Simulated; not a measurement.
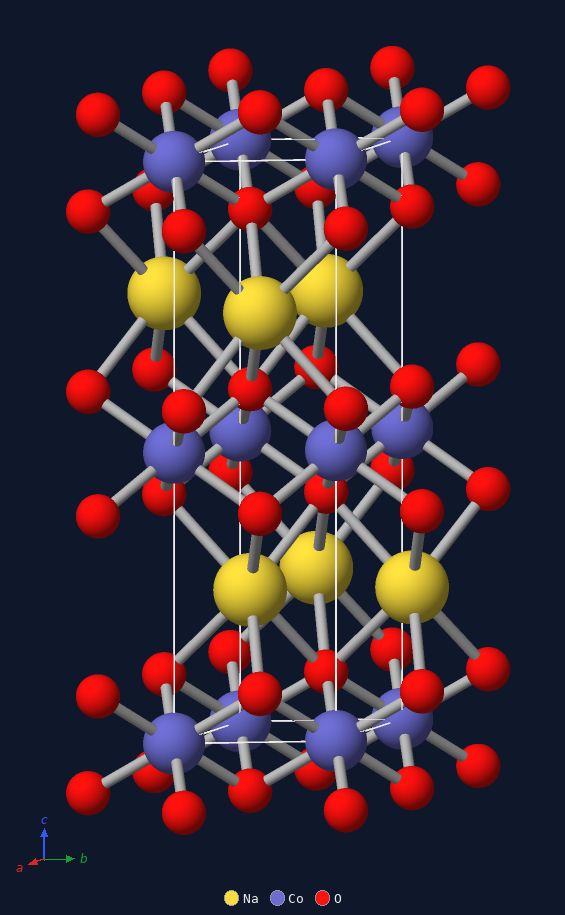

A ball-and-stick picture of a crystal structure, seen slightly off an axis. The frame is the conventional unit cell; atoms at its boundary are shown with their periodic copies. Neighbours across the faces are drawn wherever a bond reaches them.

Lattice: a = 2.877 Å, b = 2.877 Å, c = 10.390 Å, α = 90.00°, β = 90.00°, γ = 120.00°.

Contacts drawn as bonds: Co–O up to 2.44 Å, Na–O up to 2.91 Å (cut-off distances).

The composition is NaCoO2.

Q: Name the space group.

A: P6_3/mmc (No. 194), with Na on 2d, Co on 2a and O on 4f.

Q: What is the coordination of Co?

A: Six O in a distorted octahedral arrangement at about 1.9 Å.

Q: In how many dimensions do the bonds extend?

A: With all bonds counted the structure is a three-dimensional framework. Leaving out the bonds to Na, what remains is CoO2 layers parallel to (001).

The initial geometry was a structure listed in the Materials Project. Earlier steps of the study, as a rule a relaxation of our own, may have changed the cell and positions, so they can lie some per cent off the listed ones. It went into a calculation with the program.

At this level of theory the run's own cell isn't at rest (compressed, at 6 GPa), so its distances can differ from those at equilibrium, the more so the softer the solid.

Run time: the PBE single point behind this (8 atoms in its input) took 16 s on one thread of Arm Neoverse V1, with a peak memory of 0.39 GiB. Command: `dft run input.yaml --threads 1 --pin off --max-ram 2560MiB --backend cpu --events-out ev --progress --plain --runs-dir out`. The host was shared, and the program was a development build.
